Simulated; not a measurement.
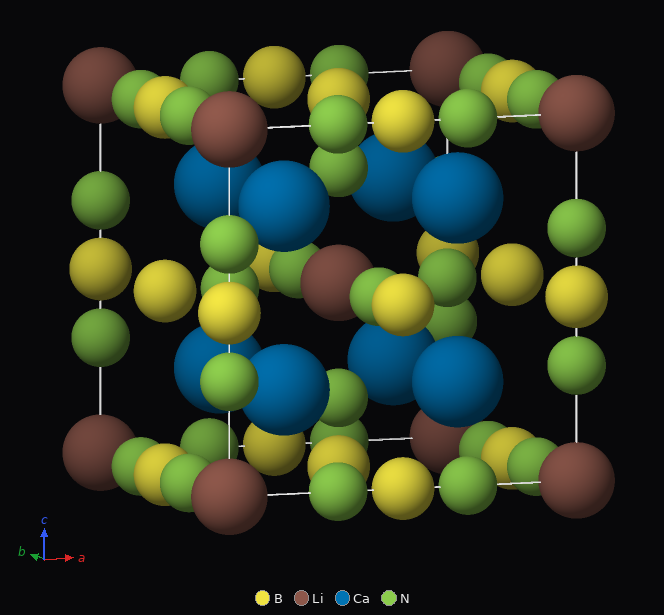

This spheres-only model is shown slightly off an axis. The outline marks the conventional unit cell. Cell: a = 7.11 Å, b = 7.11 Å, c = 7.11 Å, α = 90.00°, β = 90.00°, γ = 90.00°.

The structure is a structure as deposited in the Crystallography Open Database, scaled to 99.7 % of the listed volume; no relaxation was done. A calculation with the program used it as input.

### Caption:

Composition: LiCa₄B₃N₆. Space group: Im-3m (No. 229). Lattice: body-centred cubic. In the cell are 2 Li, 8 Ca, 6 B, 12 N, which makes 2 formula units. Around each B lie two N in a linear arrangement at about 1.3 Å. Around each Li lie six N in an octahedral arrangement at about 2.2 Å. Each Ca has six N in a distorted octahedral arrangement at about 2.6 Å. N sits among four Ca, one B and one Li in a distorted octahedral arrangement (about 2.6 Å to Ca, 1.3 Å to B, 2.2 Å to Li).

The calculation used DFT, PAW plane waves, r2SCAN, with a cutoff energy of 500 eV, k-points about 0.25 Å⁻¹ apart, Fermi-Dirac smearing of 0.021 eV, no spin polarisation.

### Predict the gap.

A semiconductor at this level, with a gap of 2.80 eV on the k-mesh.

### What net charge does each kind of atom have (Bader)?

Li +0.90 e; Ca +1.54 e; B +2.10 e; N -2.23 e.

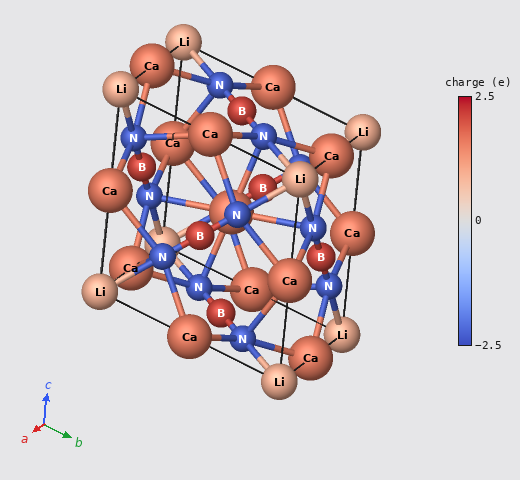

The atoms coloured by those charges. The run's cell of 14 atoms is drawn, so axes and origin can differ from the first picture.

### Does this geometry sit at a stationary point of the energy?

No. The largest force is 0.28 eV/Å, on N. The pressure is -0.4 GPa, so the cell would contract.

Run time: the run behind this (14 atoms in its input) took 2.2 min on one thread (processor not recorded). The program was a development build.
